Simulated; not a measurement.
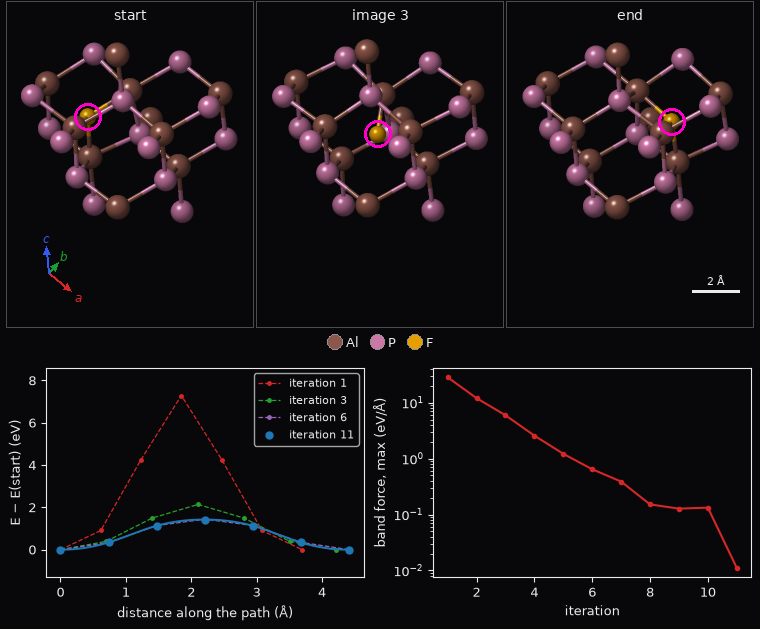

A nudged-elastic-band calculation for a defect cell of composition Al16P16F (cell charge −1) (33 atoms in the cell). Images are numbered from 0 (start) to 6 (end). The plot follows the band through its iterations. The picture is a ball-and-stick view of the atoms within 4.9 Å of the middle of the path, seen slightly off an axis. The moving atom is ringed, with any periodic copies. Bonds to atoms that aren't drawn are left out.

Computed with DFT PBEsol, scalar-relativistic, plane waves, PAW. Set-up: plane-wave cutoff 420 eV; k-point mesh 2 × 2 × 2; Gaussian smearing 0.02 eV; 5 movable images; climbing image.

> Judge this run.

The run is converged, with reservations. The band converged in 11 iterations. The largest component of the band force went from 28 to 0.011 eV/Å. The climbing image converged on the top of the path. Its curvatures weren't checked. The first iteration put the highest image at 7.29 eV. The barrier is about 1.43 eV in both directions, with image 3 at the top; the ends have the same energy.

Limits of the set-up: the cell is charged, on a uniform background, and energies carry no finite-size correction.

Cost: 3.1 min on 4 threads of AMD EPYC 9R45 (Zen 5), on a shared host, peak memory 2.9 GiB.
